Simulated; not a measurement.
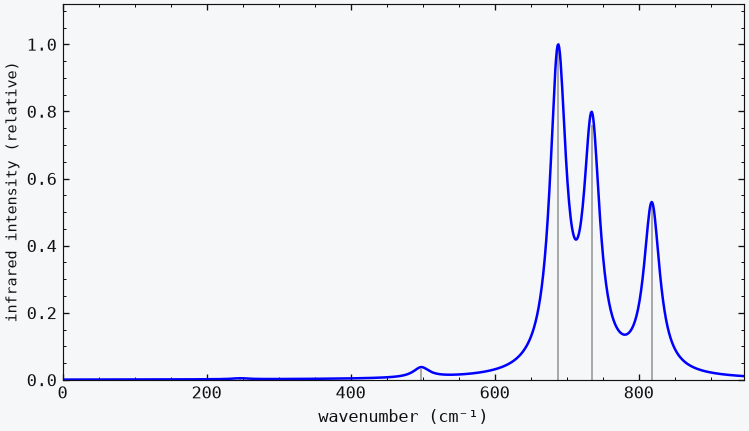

**Figure.** Infrared spectrum of the zone-centre phonons for AlGaN₂, space group P-4m2 (No. 115). Lines are broadened by Lorentzians of 27 cm⁻¹ full width; the spectrum is scaled to its strongest line. These are zero-field (TO) frequencies; inactive modes don't show.

The strongest infrared line is at 688.0 cm⁻¹, followed by 734.9 (76 % of it) and 818.2 (53 % of it).

Calculation: infrared-active and silent optical phonons at the zone centre of an insulator with atoms at rest in the given cell, intensity summed over the level, zero macroscopic field, imaginary frequencies are negative; PAW. Level: PBEsol, no spin polarisation.

```
    setting   value
wave cutoff  420 eV
     k mesh   8×8×6
occupations   fixed
   pressure  35 GPa
```

Structure:
```
CELL_PARAMETERS angstrom
3.00791 0.00000 0.00000
0.00000 3.00791 0.00000
0.00000 0.00000 4.21306
ATOMIC_POSITIONS crystal
Al 0.50000 0.50000 0.50000
Ga 0.00000 0.00000 0.00000
N 0.50000 0.00000 0.73905
N 0.00000 0.50000 0.26095
```

Note: response not fully shown to be converged on the k mesh.

Input of the run:
```
crystal:
  lattice:
    - [3.007909867, 0.0, 0.0]
    - [0.0, 3.007909867, 0.0]
    - [0.0, 0.0, 4.2130616041]
  atoms:
    - { symbol: Al, position: [0.5, 0.5, 0.5] }
    - { symbol: Ga, position: [0.0, 0.0, 0.0] }
    - { symbol: "N", position: [0.5, 0.0, 0.7390460667] }
    - { symbol: "N", position: [0.0, 0.5, 0.2609539333] }
basis:
  ecutwfc: 420
kpoints:
  mp_grid: { grid: [8, 8, 6] }
hamiltonian:
  xc: pbesol
scf:
  occupations: { method: fixed }
output:
  eigenvalues: true
phonons:
  method: dfpt
  dielectric: true
  rigid_motions: translations
  eigenvectors: true
```

Launched with:
```bash
dft run input.yaml --threads 1 --pin off --max-ram 3072MiB --backend cpu --events-out ev --progress --plain --runs-dir out
```

The PBEsol phonon run behind this took 80 s on one thread of Intel Xeon Platinum 8488C (Sapphire Rapids), with a peak memory of 0.88 GiB. The host was shared, and the program was a development build.
